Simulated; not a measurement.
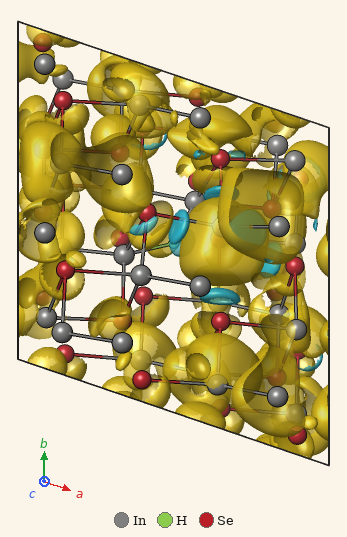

The picture shows: H on a selenium site in InSe (64-site supercell, charge −1 at the neutral defect's positions). Change of density from the neutral defect, for each electron added, positive where density is gained: yellow surfaces at +0.0015 and cyan ones at −0.0015 1/Å³, in the supercell (defect at the centre) seen along the c axis (the regions close to the nuclei are left out). Cores are masked to 0.9 Å (In), 0.4 Å (H) and 0.8 Å (Se).

Host space group C2/m; k mesh 1×1×1 (Γ alone, too coarse to place levels well against the band edges), Gaussian smearing of 0.05 eV; spin-polarised; the charge is compensated by a uniform background, with no correction for the cell's size. The whole host distorts in the relaxation (its database cell isn't a minimum at this level), so more than the defect changes. The H atom has relaxed 1.1 Å away from where it was put; distances are from its end position. The defect started at one place with small seeded moments; other sites and spin states weren't tried.

Theory: DFT PBE, scalar-relativistic, plane waves, PAW.

Core electrons are frozen (PAW), so the fields are smoothed inside the atomic spheres.

Question: Where does the charge come from or go?

Answer: The map is the change of the whole density, so it holds the host's screening as well as the carrier: under 10 % of it stands above the even share that like atoms far from the site hold, and about 10 % lies on the four atoms within 2.9 Å of the site, out of 64. The largest shares are on one In atom 2.9 Å from the site (under 10 %).
- Shares are sums over atomic cells sized by the Bader volumes.
- The moment goes from 1.0 to 0.0 μB.
- The moment changes by about one μB, so the electron added is of one spin; this alone doesn't say whether it belongs to the defect or to a host band.

Run times: 110 s (charged defect), 14 s (perfect supercell) and 2.2 min (neutral defect), on 8 threads of Arm Neoverse V2, with other jobs on the host.
